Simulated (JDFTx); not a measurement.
## Geometry relaxation, with input and output: Zr (part 1 of 2)

- system: Zr (P6₃/mmc, 2 atoms in the cell)
- method: Kohn-Sham DFT of a periodic cell, LDA, SG15-PBE-1.2, no spin polarisation (JDFTx 1.7.0 (patched build))

The structure derives from an entry of the Crystallography Open Database.

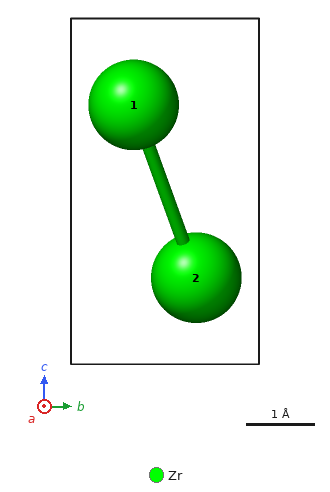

**Figure 1.** The input geometry (ball-and-stick view of the cell of the calculation, along the a axis; atoms are numbered from 1 in the order of the input). An atom can appear more than once, as a periodic image.

Key numbers

- outcome: converged
- space group (tolerance 0.01 Å): P6₃/mmc (194)
- electrons treated: 24
- free energy: −2580.3333 eV
- Fermi energy: 15.728 eV
- gap on the k-point mesh: none (metallic)
- pressure: 0.00 GPa
- final volume: 40.55 Å³
- largest force (length of the vector) at the end: under 0.001 eV/Å
- final cell: a = 3.329 Å, b = 3.329 Å, c = 4.225 Å, α = 90.00°, β = 90.00°, γ = 120.00°
- hardware: 1 thread of Arm Neoverse V1, 24 GiB of memory available, shared host

Settings noted for this run: functional set to LDA. The settings depart from the standard set-up of this series, which can bear on the numbers. Notes on the run: WARNING: this pseudopotential is for another kind of functional than that of the calculation, 'lda-PW'. Points of doubt noted for this run: coarse mesh.

The input
```
lattice \
    6.1075948348    -3.0537974174     0.0000000000 \
    0.0000000000     5.2893322829     0.0000000000 \
    0.0000000000     0.0000000000     9.7264203634
coords-type Cartesian
ion Zr     3.0537974177     1.7631107608     7.2948152726 1
ion Zr    -0.0000000003     3.5262215221     2.4316050909 1

ion-species pseudo/Zr.upf
elec-cutoff 40 320
elec-ex-corr lda-PW
kpoint-folding 2 2 1
elec-smearing Fermi 0.0018374661
elec-n-bands 18
electronic-SCF nIterations 100 energyDiffThreshold 1e-09
electronic-minimize nIterations 30 energyDiffThreshold 1e-7
forces-output-coords Cartesian
lattice-minimize nIterations 40 energyDiffThreshold 1e-6

dump-name run.$VAR
dump End Ecomponents EigStats BandEigs Kpoints Forces Stress
```

Launch command:
```bash
jdftx -c 1 -i Zr.in -o Zr.out
```

The program's output
```
*************** JDFTx 1.7.0 (patched build) ***************

Input parsed successfully to the following command list (including defaults):
[... the input with its defaults ...]

---------- Setting up symmetries ----------

Found 24 point-group symmetries of the bravais lattice
Found 24 space-group symmetries with basis
Applied RMS atom displacement 3.43187e-10 bohrs to make symmetries exact.

---------- Initializing the Grid ----------
R =
[      6.10759      -3.0538            0  ]
[            0      5.28933            0  ]
[            0            0      9.72642  ]
unit cell volume = 314.213
G =
[    1.02875   0.593949         -0  ]
[          0     1.1879          0  ]
[          0         -0   0.645992  ]
Minimum fftbox size, Smin = [  52  52  80  ]
Chosen fftbox size, S = [  54  54  80  ]

---------- Initializing tighter grid for wavefunction operations ----------
R =
[      6.10759      -3.0538            0  ]
[            0      5.28933            0  ]
[            0            0      9.72642  ]
unit cell volume = 314.213
G =
[    1.02875   0.593949         -0  ]
[          0     1.1879          0  ]
[          0         -0   0.645992  ]
Minimum fftbox size, Smin = [  36  36  56  ]
Chosen fftbox size, S = [  36  36  56  ]

---------- Exchange Correlation functional ----------
Initalized Slater LDA exchange.
Initalized Perdew-Wang LDA correlation.

---------- Setting up pseudopotentials ----------
Width of ionic core gaussian charges (only for fluid interactions / plotting) set to 0

Reading pseudopotential file 'pseudo/Zr.upf':
  'Zr' pseudopotential, 'PBE' functional
  WARNING: this pseudopotential is for another kind of functional than that of the calculation, 'lda-PW'.
  Generated using ONCVPSP code by D. R. Hamann
  12 valence electrons, 0 orbitals, 6 projectors, 602 radial grid points, with lMax = 2
  Core radius for overlap checks: 2.10 bohrs.

Initialized 1 species with 2 total atoms.

Folded 1 k-points by 2x2x1 to 4 k-points.

---------- Setting up k-points, bands, fillings ----------
Reduced to 2 k-points under symmetry.
Computing the number of bands and number of electrons
Calculating initial fillings.
nElectrons:  24.000000   nBands: 18   nStates: 2

----- Setting up reduced wavefunction bases (one per k-point) -----
average nbasis = 3776.250 , ideal nbasis = 3796.716

---------- Setting up ewald sum ----------
Optimum gaussian width for ewald sums = 2.416275 bohr.
Real space sum over 1521 unit cells with max indices [  6  6  4  ]
Reciprocal space sum over 2057 terms with max indices [  5  5  8  ]

---------- Allocating electronic variables ----------
Initializing wave functions:  (No orbitals for LCAO)  bandwidth-limited random numbers

--------- Lattice Minimization ---------

Setting the auxilliary hamiltonian equal to the subspace hamiltonian.

-------- Electronic minimization -----------
Will mix electronic density at each iteration.
	FillingsUpdate:  mu: +0.940261499  nElectrons: 24.000000
	FillingsUpdate:  mu: -0.189486130  nElectrons: 24.000000
SCF: Cycle:  0   F: -90.030993681877334   dF: -2.274e+01   |Residual|: 2.893e+00   |deigs|: 1.474e+00
	FillingsUpdate:  mu: +0.119844041  nElectrons: 24.000000
SCF: Cycle:  1   F: -90.727550989862948   dF: -6.966e-01   |Residual|: 1.951e+00   |deigs|: 5.010e-01
	FillingsUpdate:  mu: +0.681073199  nElectrons: 24.000000
SCF: Cycle:  2   F: -92.094806524254096   dF: -1.367e+00   |Residual|: 1.766e+00   |deigs|: 1.020e+00
	FillingsUpdate:  mu: +0.555169043  nElectrons: 24.000000
SCF: Cycle:  3   F: -94.656421838047578   dF: -2.562e+00   |Residual|: 3.318e-01   |deigs|: 3.581e-01
	FillingsUpdate:  mu: +0.499958445  nElectrons: 24.000000
SCF: Cycle:  4   F: -94.762241262423501   dF: -1.058e-01   |Residual|: 1.575e-01   |deigs|: 1.183e-01
	FillingsUpdate:  mu: +0.518565805  nElectrons: 24.000000
SCF: Cycle:  5   F: -94.777603239560193   dF: -1.536e-02   |Residual|: 7.355e-02   |deigs|: 3.370e-02
	FillingsUpdate:  mu: +0.528853750  nElectrons: 24.000000
SCF: Cycle:  6   F: -94.782976763945285   dF: -5.374e-03   |Residual|: 5.174e-03   |deigs|: 2.116e-02
	FillingsUpdate:  mu: +0.528602668  nElectrons: 24.000000
SCF: Cycle:  7   F: -94.782998727594290   dF: -2.196e-05   |Residual|: 1.483e-03   |deigs|: 5.537e-04
	FillingsUpdate:  mu: +0.528116288  nElectrons: 24.000000
SCF: Cycle:  8   F: -94.782997443435178   dF: +1.284e-06   |Residual|: 1.858e-03   |deigs|: 9.064e-04
	FillingsUpdate:  mu: +0.528498620  nElectrons: 24.000000
SCF: Cycle:  9   F: -94.783000681655992   dF: -3.238e-06   |Residual|: 5.017e-04   |deigs|: 7.450e-04
	FillingsUpdate:  mu: +0.528423952  nElectrons: 24.000000
SCF: Cycle: 10   F: -94.783000998105663   dF: -3.164e-07   |Residual|: 1.366e-04   |deigs|: 1.501e-04
	FillingsUpdate:  mu: +0.528422633  nElectrons: 24.000000
SCF: Cycle: 11   F: -94.783001042340587   dF: -4.423e-08   |Residual|: 1.383e-04   |deigs|: 1.003e-05
	FillingsUpdate:  mu: +0.528402465  nElectrons: 24.000000
SCF: Cycle: 12   F: -94.783001080121934   dF: -3.778e-08   |Residual|: 1.819e-05   |deigs|: 4.295e-05
	FillingsUpdate:  mu: +0.528401884  nElectrons: 24.000000
SCF: Cycle: 13   F: -94.783001088069852   dF: -7.948e-09   |Residual|: 1.288e-05   |deigs|: 6.485e-06
	FillingsUpdate:  mu: +0.528401422  nElectrons: 24.000000
SCF: Cycle: 14   F: -94.783001091156393   dF: -3.087e-09   |Residual|: 1.173e-05   |deigs|: 4.939e-06
	FillingsUpdate:  mu: +0.528401928  nElectrons: 24.000000
SCF: Cycle: 15   F: -94.783001092491915   dF: -1.336e-09   |Residual|: 6.612e-06   |deigs|: 5.081e-06
	FillingsUpdate:  mu: +0.528401450  nElectrons: 24.000000
SCF: Cycle: 16   F: -94.783001093140243   dF: -6.483e-10   |Residual|: 2.410e-06   |deigs|: 4.860e-06
	FillingsUpdate:  mu: +0.528401395  nElectrons: 24.000000
SCF: Cycle: 17   F: -94.783001093412864   dF: -2.726e-10   |Residual|: 2.619e-06   |deigs|: 4.127e-06
SCF: Converged (|Delta E|<1.000000e-09 for 2 iters).

Setting wave functions to eigenvectors of Hamiltonian
# Lattice vectors:
R =
[      6.10759      -3.0538            0  ]
[            0      5.28933            0  ]
[            0            0      9.72642  ]
unit cell volume = 314.213

# Strain tensor in Cartesian coordinates:
[            0            0            0  ]
[            0            0            0  ]
[            0            0            0  ]

# Stress tensor in Cartesian coordinates [Eh/a0^3]:
[ -0.000161653            0            0  ]
[            0 -0.000161653            0  ]
[            0            0   0.00124485  ]

# Ionic positions in cartesian coordinates:
ion Zr   3.053797417400001   1.763110760966666   7.294815272600000 1
ion Zr   0.000000000000000   3.526221521933333   2.431605090900000 1

# Forces in Cartesian coordinates:
force Zr   0.000000000000000  -0.000000000000000   0.000000000000000 1
force Zr   0.000000000000000   0.000000000000000   0.000000000000000 1

# Energy components:
   Eewald =      -77.0686902985148521
       EH =       14.0897814213045294
     Eloc =      -60.5032827968657827
      Enl =       12.6669731657781774
      Exc =      -11.6451857957512708
       KE =       27.6794771874993160
-------------------------------------
     Etot =      -94.7809271165498899
       TS =        0.0020739768629761
-------------------------------------
        F =      -94.7830010934128637

LatticeMinimize: Iter:   0  F: -94.783001093412864  |grad|_K:  5.850e-02

-------- Electronic minimization -----------
Will mix electronic density at each iteration.
	FillingsUpdate:  mu: +0.528401395  nElectrons: 24.000000
	FillingsUpdate:  mu: +0.530212720  nElectrons: 24.000000
SCF: Cycle:  0   F: -94.786113463040891   dF: -2.481e-03   |Residual|: 2.691e-02   |deigs|: 1.529e-04
	FillingsUpdate:  mu: +0.530079701  nElectrons: 24.000000
SCF: Cycle:  1   F: -94.786325523177879   dF: -2.121e-04   |Residual|: 1.283e-02   |deigs|: 2.449e-03
	FillingsUpdate:  mu: +0.530006114  nElectrons: 24.000000
SCF: Cycle:  2   F: -94.786411435171544   dF: -8.591e-05   |Residual|: 1.911e-03   |deigs|: 2.140e-03
	FillingsUpdate:  mu: +0.530081173  nElectrons: 24.000000
SCF: Cycle:  3   F: -94.786413009690932   dF: -1.575e-06   |Residual|: 5.345e-04   |deigs|: 3.805e-04
	FillingsUpdate:  mu: +0.530134950  nElectrons: 24.000000
SCF: Cycle:  4   F: -94.786413265050427   dF: -2.554e-07   |Residual|: 1.582e-04   |deigs|: 5.813e-05
	FillingsUpdate:  mu: +0.530121916  nElectrons: 24.000000
SCF: Cycle:  5   F: -94.786413335407502   dF: -7.036e-08   |Residual|: 1.754e-04   |deigs|: 2.985e-05
	FillingsUpdate:  mu: +0.530122794  nElectrons: 24.000000
SCF: Cycle:  6   F: -94.786413376967332   dF: -4.156e-08   |Residual|: 4.215e-05   |deigs|: 1.997e-05
	FillingsUpdate:  mu: +0.530124847  nElectrons: 24.000000
SCF: Cycle:  7   F: -94.786413382187035   dF: -5.220e-09   |Residual|: 3.951e-05   |deigs|: 1.245e-05
	FillingsUpdate:  mu: +0.530124035  nElectrons: 24.000000
SCF: Cycle:  8   F: -94.786413386735873   dF: -4.549e-09   |Residual|: 2.328e-05   |deigs|: 3.891e-06
	FillingsUpdate:  mu: +0.530122712  nElectrons: 24.000000
SCF: Cycle:  9   F: -94.786413387611461   dF: -8.756e-10   |Residual|: 2.505e-05   |deigs|: 2.468e-06
	FillingsUpdate:  mu: +0.530122637  nElectrons: 24.000000
SCF: Cycle: 10   F: -94.786413388507526   dF: -8.961e-10   |Residual|: 1.006e-05   |deigs|: 4.021e-06
SCF: Converged (|Delta E|<1.000000e-09 for 2 iters).

Setting wave functions to eigenvectors of Hamiltonian
LatticeMinimize: 	Wolfe criterion not satisfied: alpha: 1  (E-E0)/|gdotd0|: -0.997176  gdotd/gdotd0: 0.980596 (taking cubic step)

-------- Electronic minimization -----------
Will mix electronic density at each iteration.
	FillingsUpdate:  mu: +0.530122637  nElectrons: 24.000000
	FillingsUpdate:  mu: +0.533481377  nElectrons: 24.000000
SCF: Cycle:  0   F: -94.791872487552951   dF: -1.000e-02   |Residual|: 5.247e-02   |deigs|: 6.046e-04
	FillingsUpdate:  mu: +0.533199773  nElectrons: 24.000000
SCF: Cycle:  1   F: -94.792613987066929   dF: -7.415e-04   |Residual|: 2.530e-02   |deigs|: 4.708e-03
	FillingsUpdate:  mu: +0.533099571  nElectrons: 24.000000
SCF: Cycle:  2   F: -94.792922536506424   dF: -3.085e-04   |Residual|: 3.689e-03   |deigs|: 4.233e-03
	FillingsUpdate:  mu: +0.533296346  nElectrons: 24.000000
SCF: Cycle:  3   F: -94.792928348349903   dF: -5.812e-06   |Residual|: 1.130e-03   |deigs|: 8.280e-04
	FillingsUpdate:  mu: +0.533386378  nElectrons: 24.000000
SCF: Cycle:  4   F: -94.792929534836375   dF: -1.186e-06   |Residual|: 3.849e-04   |deigs|: 8.299e-05
	FillingsUpdate:  mu: +0.533370856  nElectrons: 24.000000
SCF: Cycle:  5   F: -94.792929807603770   dF: -2.728e-07   |Residual|: 3.363e-04   |deigs|: 2.713e-05
	FillingsUpdate:  mu: +0.533374439  nElectrons: 24.000000
SCF: Cycle:  6   F: -94.792929902657320   dF: -9.505e-08   |Residual|: 4.902e-05   |deigs|: 4.835e-05
	FillingsUpdate:  mu: +0.533376916  nElectrons: 24.000000
SCF: Cycle:  7   F: -94.792929932331063   dF: -2.967e-08   |Residual|: 3.118e-05   |deigs|: 7.400e-06
	FillingsUpdate:  mu: +0.533375630  nElectrons: 24.000000
SCF: Cycle:  8   F: -94.792929951658479   dF: -1.933e-08   |Residual|: 3.291e-05   |deigs|: 1.716e-06
	FillingsUpdate:  mu: +0.533375734  nElectrons: 24.000000
SCF: Cycle:  9   F: -94.792929955220416   dF: -3.562e-09   |Residual|: 3.602e-05   |deigs|: 2.169e-07
	FillingsUpdate:  mu: +0.533375748  nElectrons: 24.000000
SCF: Cycle: 10   F: -94.792929957706207   dF: -2.486e-09   |Residual|: 4.149e-05   |deigs|: 6.720e-07
	FillingsUpdate:  mu: +0.533375303  nElectrons: 24.000000
SCF: Cycle: 11   F: -94.792929958399455   dF: -6.932e-10   |Residual|: 4.521e-05   |deigs|: 5.979e-06
	FillingsUpdate:  mu: +0.533375495  nElectrons: 24.000000
SCF: Cycle: 12   F: -94.792929958545685   dF: -1.462e-10   |Residual|: 4.537e-05   |deigs|: 6.966e-07
SCF: Converged (|Delta E|<1.000000e-09 for 2 iters).

Setting wave functions to eigenvectors of Hamiltonian
LatticeMinimize: 	Wolfe criterion not satisfied: alpha: 3  (E-E0)/|gdotd0|: -2.90151  gdotd/gdotd0: 0.904975 (taking cubic step)

-------- Electronic minimization -----------
Will mix electronic density at each iteration.
	FillingsUpdate:  mu: +0.533375495  nElectrons: 24.000000
	FillingsUpdate:  mu: +0.540008599  nElectrons: 24.000000
SCF: Cycle:  0   F: -94.800561488457120   dF: -4.103e-02   |Residual|: 1.039e-01   |deigs|: 2.442e-03
	FillingsUpdate:  mu: +0.539555471  nElectrons: 24.000000
SCF: Cycle:  1   F: -94.803182883758197   dF: -2.621e-03   |Residual|: 5.033e-02   |deigs|: 8.959e-03
	FillingsUpdate:  mu: +0.539517937  nElectrons: 24.000000
SCF: Cycle:  2   F: -94.804289834878801   dF: -1.107e-03   |Residual|: 7.204e-03   |deigs|: 7.978e-03
	FillingsUpdate:  mu: +0.539931205  nElectrons: 24.000000
SCF: Cycle:  3   F: -94.804314063289851   dF: -2.423e-05   |Residual|: 2.404e-03   |deigs|: 1.659e-03
	FillingsUpdate:  mu: +0.540085752  nElectrons: 24.000000
SCF: Cycle:  4   F: -94.804317032018275   dF: -2.969e-06   |Residual|: 8.613e-04   |deigs|: 2.189e-04
	FillingsUpdate:  mu: +0.540064807  nElectrons: 24.000000
SCF: Cycle:  5   F: -94.804317914977204   dF: -8.830e-07   |Residual|: 3.081e-04   |deigs|: 7.546e-05
	FillingsUpdate:  mu: +0.540072721  nElectrons: 24.000000
SCF: Cycle:  6   F: -94.804318403186826   dF: -4.882e-07   |Residual|: 1.984e-04   |deigs|: 3.214e-05
	FillingsUpdate:  mu: +0.540073866  nElectrons: 24.000000
SCF: Cycle:  7   F: -94.804318440282927   dF: -3.710e-08   |Residual|: 2.496e-04   |deigs|: 3.676e-06
	FillingsUpdate:  mu: +0.540075161  nElectrons: 24.000000
SCF: Cycle:  8   F: -94.804318438338001   dF: +1.945e-09   |Residual|: 3.485e-04   |deigs|: 6.686e-06
	FillingsUpdate:  mu: +0.540062113  nElectrons: 24.000000
SCF: Cycle:  9   F: -94.804318441586716   dF: -3.249e-09   |Residual|: 2.977e-04   |deigs|: 1.828e-05
	FillingsUpdate:  mu: +0.540063884  nElectrons: 24.000000
SCF: Cycle: 10   F: -94.804318454390838   dF: -1.280e-08   |Residual|: 1.115e-04   |deigs|: 2.513e-05
	FillingsUpdate:  mu: +0.540065467  nElectrons: 24.000000
SCF: Cycle: 11   F: -94.804318454929160   dF: -5.383e-10   |Residual|: 9.936e-05   |deigs|: 1.539e-06
	FillingsUpdate:  mu: +0.540065637  nElectrons: 24.000000
SCF: Cycle: 12   F: -94.804318454955236   dF: -2.608e-11   |Residual|: 9.063e-05   |deigs|: 5.494e-07
SCF: Converged (|Delta E|<1.000000e-09 for 2 iters).

Setting wave functions to eigenvectors of Hamiltonian
# Lattice vectors:
R =
[      6.15468     -3.07734            0  ]
[            0      5.33011            0  ]
[            0            0      9.15992  ]
unit cell volume = 300.493

# Strain tensor in Cartesian coordinates:
[   0.00770982            0            0  ]
[            0   0.00770982            0  ]
[            0            0   -0.0582435  ]

# Stress tensor in Cartesian coordinates [Eh/a0^3]:
[ -0.000192105            0            0  ]
[            0 -0.000192105            0  ]
[            0            0    0.0009289  ]

# Ionic positions in cartesian coordinates:
ion Zr   3.077341642294975   1.776704025547181   6.869940010166524 1
ion Zr  -0.000000000000000   3.553408051094364   2.289980003420233 1

# Forces in Cartesian coordinates:
force Zr  -0.000000000000000  -0.000000000000000  -0.000000000000000 1
force Zr   0.000000000000000  -0.000000000000000  -0.000000000000000 1

# Energy components:
   Eewald =      -78.1442603372751137
       EH =       13.6853888598034814
     Eloc =      -59.0923971815906910
      Enl =       12.6794386728023643
      Exc =      -11.6876809862692372
       KE =       27.7569542709220656
-------------------------------------
     Etot =      -94.8025567016071307
       TS =        0.0017617533481106
-------------------------------------
        F =      -94.8043184549552365

LatticeMinimize: Iter:   1  F: -94.804318454955236  |grad|_K:  4.278e-02  alpha:  7.000e+00  linmin: -9.947e-01
```
